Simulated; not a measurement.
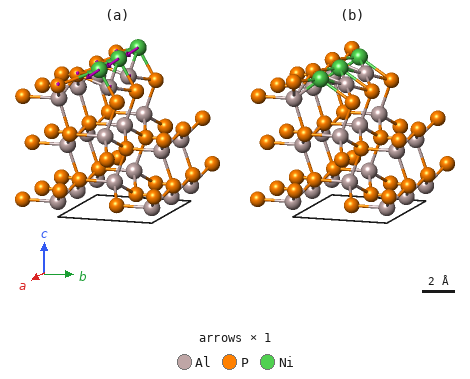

The structure of a slab of composition Al₆NiP₆ (cut from the P6_3mc phase) before (left) and after (right) a constrained relaxation, at one scale. The purple arrows give the displacements, at their true length.

Style: ball-and-stick. Shown: the 2 × 1 repeat of the cell, outlined in the plane, without the vacuum, slightly off an axis.

Case: Ni put at a bridge Al-Al site. The slab is the (1 0 0) face of AlP with Ni on it. 6 atoms are held fixed.

The calculation used DFT PBEsol, scalar-relativistic, plane waves, PAW.

The input:
```yaml
crystal:
  lattice:
    - [3.8616872938, 0.0, 0.0]
    - [0.0, 6.339630319, 0.0]
    - [0.0, 0.0, 26.8034116952]
  atoms:
    - { symbol: Al, position: [0.0, 0.9999131194, 0.3171238086] }
    - { symbol: P, position: [0.0, 0.6250868806, 0.3171238086] }
    - { symbol: Al, position: [0.5, 0.4999131194, 0.3587145252] }
    - { symbol: P, position: [0.5, 0.1250868806, 0.3587145252] }
    - { symbol: Al, position: [0.5, 0.9999131194, 0.4418959584] }
    - { symbol: P, position: [0.5, 0.6250868806, 0.4418959584] }
    - { symbol: Al, position: [0.0, 0.5027237986, 0.4827964727] }
    - { symbol: P, position: [0.0, 0.1263549414, 0.4828197643] }
    - { symbol: Al, position: [0.0, 1.0112482882, 0.5684360891] }
    - { symbol: P, position: [0.0, 0.6284097778, 0.5673531669] }
    - { symbol: Al, position: [0.5, 0.4399136487, 0.5876040124] }
    - { symbol: P, position: [0.5, 0.1025592474, 0.6140770946] }
    - { symbol: Ni, position: [1.0, 0.4399136487, 0.6439240413], spin: 2.0 }
basis:
  ecutwfc: 420
kpoints:
  mp_grid: { grid: [7, 4, 1] }
hamiltonian:
  xc: pbesol
scf:
  occupations: { method: gaussian, width: 0.05 }
output:
  forces: true
  eigenvalues: true
  populations: true
  write_density: true
  write_potential: true
  elf: true
  volumetric_format: npy
magnetization:
  spin_polarized: true
relax:
  adjacent_minimum: "off"
  f_tol: 0.03
  max_steps: 70
  constraints: [{ sites: [0, 1, 2, 3, 4, 5] }]
efield:
  axis: 3
  dipole_correction: true
  ramp_width: 0.04
```

Command:
```bash
dft run input.yaml --threads 2 --pin off --max-ram 5120MiB --backend cpu --events-out ev --progress --plain --runs-dir out
```

Question: Summarise the run.

Answer: Over 9 geometry steps the energy falls by 1.476 eV per cell of the calculation. Largest force component left free by the constraints: 2 eV/Å at the start, 0.019 eV/Å at the end. The atom that moves furthest is Ni13 (1.14 Å at 54° to the normal (−c side)). By element the largest moves are Ni 1.14 Å, P 0.25 Å, Al 0.23 Å. The cell doesn't change. Near-neighbour distances that change, for instance: Al9–Ni13 3.388 → 2.267 Å, P12–Ni13 2.990 → 2.255 Å, P10–Ni13 2.375 → 2.562 Å, Al9–P12 2.358 → 2.522 Å. New near contacts form, among them: Al9–Ni13 (3.39 → 2.27 Å). Bond angles that change, for instance: P10–Al11–Ni13 142.6° → 179.0°, Al9–P10–Ni13 119.5° → 147.5°, Al7–P10–Ni13 130.4° → 102.7°. The program noted that the starting moments weren't kept.

Limits of the set-up: the periodic images lie only 3.9 Å apart, so the values are limited by the cell's size.

Cost: the PBEsol relaxation behind this (13 atoms in its input) needed 13 min (wall time) on 2 threads of Intel Xeon at 2.7 GHz, with a peak memory of 1.2 GiB. The host was shared with other jobs. The program was a development build.
